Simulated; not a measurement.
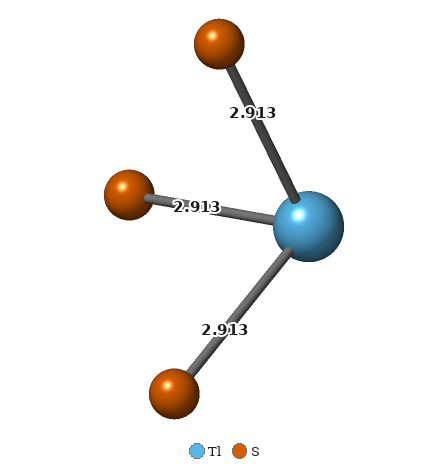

The surroundings of site Tl1 (at 0.333, 0.667, 0.725) in Tl2S in space group P-3m1, with bond lengths in Å.

Source of the atomic positions: a calculation's input that goes back to an entry of the Crystallography Open Database (an earlier step may have relaxed or displaced it).

```xyz
3
Lattice="4.1699 0.0000 0.0000 -2.0850 3.6113 0.0000 0.0000 0.0000 5.9582" Properties=species:S:1:pos:R:3 pbc="T T T"
Tl    0.0000    2.4075    4.3180
Tl    2.0850    1.2038    1.6402
S     0.0000    0.0000    0.0000
```

Bond valence s = exp((R0 − d)/b), R0 fitted to published crystal structures with b = 0.37 Å; R0 in Å: Tl+–S 2.538.

Q: Calculate the bond-valence sum of Tl1 from the bonds drawn.

A: 3 × 0.363 = 1.09 v.u., against a formal valence of 1: a close match.

Q: And over the whole structure?

A:
```
site              x, y, z  formal valence  bond-valence sum  difference
 Tl1  0.333, 0.667, 0.725              +1              1.09        0.09
  S1  0.000, 0.000, 0.000              −2              2.19        0.19
```

These sums include all anions within 5 Å. The global instability index (root mean square of the differences over all atoms) is 0.13 v.u.: moderate strain, common in real structures. The cell was not relaxed for this table, and a volume that is off by a few per cent shifts all sums together.

Time and hardware: the HSE06 single point behind this (3 atoms in its input) took 12 s (wall time) on 4 threads (processor not recorded). The command was `dft run input.yaml --threads 4 --pin off --max-ram 3686MiB --backend cpu --events-out ev --progress --plain --runs-dir out`. The program was a development build.
